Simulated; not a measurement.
The cell below is In2SbAs (R3m, No. 160). Origin of the cell: the end point of a relaxation with DFT PBE, scalar-relativistic, plane waves, PAW.

```
In Sb As
1.0
     4.53590    0.00000    0.00000
    -2.26795    3.92821    0.00000
     0.00000    0.00000   22.23920
In Sb As
6 3 3
Direct
  0.00000 0.00000 0.00486
  0.33333 0.66667 0.16207
  0.66667 0.33333 0.33819
  0.00000 0.00000 0.49540
  0.33333 0.66667 0.67152
  0.66667 0.33333 0.82873
  0.33333 0.66667 0.29115
  0.00000 0.00000 0.62448
  0.66667 0.33333 0.95782
  0.00000 0.00000 0.12526
  0.66667 0.33333 0.45859
  0.33333 0.66667 0.79193
```

Hard-sphere model; covalent radii (Cordero): In 1.42 Å, Sb 1.39 Å, As 1.19 Å.

Find the largest hole by geometry, and further ones that a grid search gives (radius above 0.15 Å; smaller ones may be missed, and maxima closer than 0.25 Å are merged).

Answer.
| hole | site | x, y, z | radius (Å) | nearest atoms | shape |
| --- | --- | --- | --- | --- | --- |
| V1 | 3a | 0.000, 0.000, 0.756 | 1.55 | 3 As + 3 In + 1 Sb (then 3 In) | 7-coordinate |
| V2 | 3a | 0.333, 0.667, 0.910 | 1.44 | 3 Sb + 1 As (then 3 In) | tetrahedral |
| V3 | 3a | 0.000, 0.000, 0.877 | 1.41 | 4 In (then 3 Sb) | tetrahedral |
| V4 | 3a | 0.000, 0.000, 0.373 | 1.31 | 4 In (then 3 Sb) | tetrahedral |
| V5 | 9b | 0.586, 0.793, 0.895 | 1.30 | 2 Sb + 2 In + 1 As (then 1 In) | square pyramidal |

Nearest atoms are those whose sphere lies within 0.15 Å of the hole's sphere; in brackets, those within 0.5 Å. The largest sphere that fits anywhere has a diameter of 3.09 Å; the largest that can travel through the crystal, about 2.5 Å.

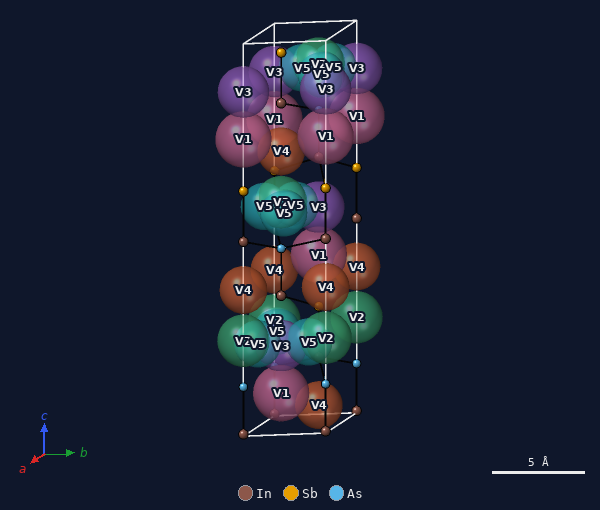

Translucent spheres (V1, V2, V3, V4, V5) fill the 5 holes listed first by a grid search for holes with a radius above 0.15 Å (the largest is sure; smaller ones may be missed, and maxima closer than 0.25 Å are merged) at their true size; atoms are drawn smaller than their model radii. View slightly off an axis.

Run time: a run of the PBE cell relaxation behind this (4 atoms in its input) needed 7.3 min of wall time on one thread of Arm Neoverse V1. Command: `dft run input.yaml --threads 1 --pin off --max-ram 2560MiB --backend cpu --events-out ev --progress --plain --runs-dir out`. The host was shared, and the program was a development build.
